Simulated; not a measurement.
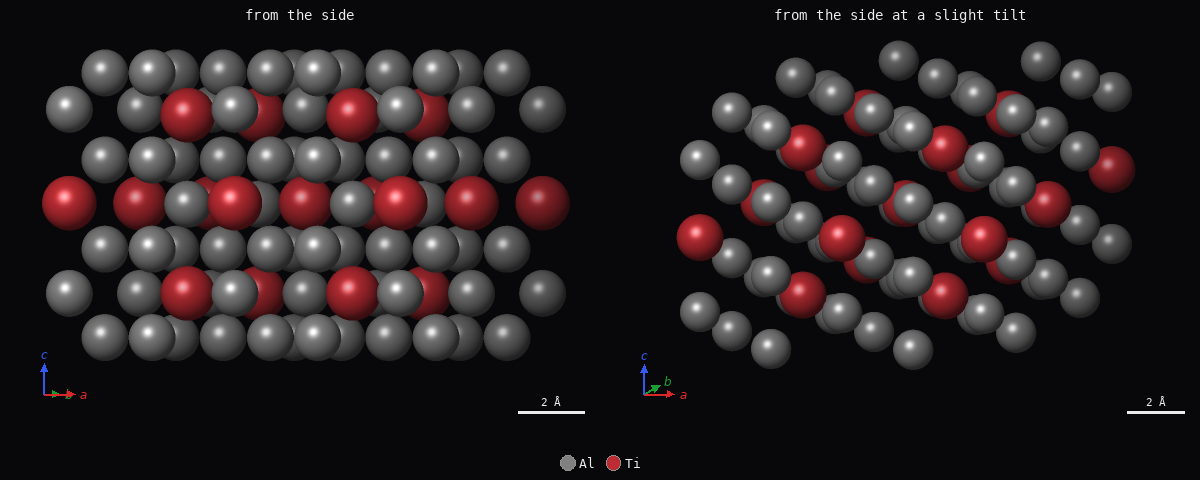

A spheres-only picture of a periodic slab, seen from the side and from the side at a slight tilt. The surface normal points up in side views; the vacuum is left out. 2×2 cells are drawn in the plane, with atoms at the edges repeated.

The cell holds 3 Ti, 11 Al. The slab was cut from bulk TiAl3 (I4/mmm).

Which species face the vacuum on either side?

Answer. The top face ends in Al, the bottom face in Al. The two faces are alike.

What height do the atoms span?

Answer. About 8 Å from the lowest to the highest atom.

State the number of planes and their content from above.

Answer. Seven planes: Al / TiAl / Al / TiAl / Al / TiAl / Al.

On which plane does the slab lie?

Answer. (1 1 0).

Provenance: a structure based on an entry of the Materials Project, from which, or from its relaxed cell, a slab was cut. The atoms were relaxed in a fixed cell with DFT PBE+D3(BJ), scalar-relativistic, plane waves, PAW, but for six held in place.

Some atoms or directions were held in place while the rest relaxed, and force components of up to 0.7 eV/Å remain.

A run of the PBE+D3(BJ) relaxation behind this (14 atoms in its input) needed 2.2 min of wall time on 2 threads of Intel Xeon at 2.7 GHz, with a peak memory of 0.96 GiB. The command was `dft run input.yaml --threads 2 --pin off --max-ram 5120MiB --backend cpu --events-out ev --progress --plain --runs-dir out`. The host was shared with other jobs. The program was a development build.
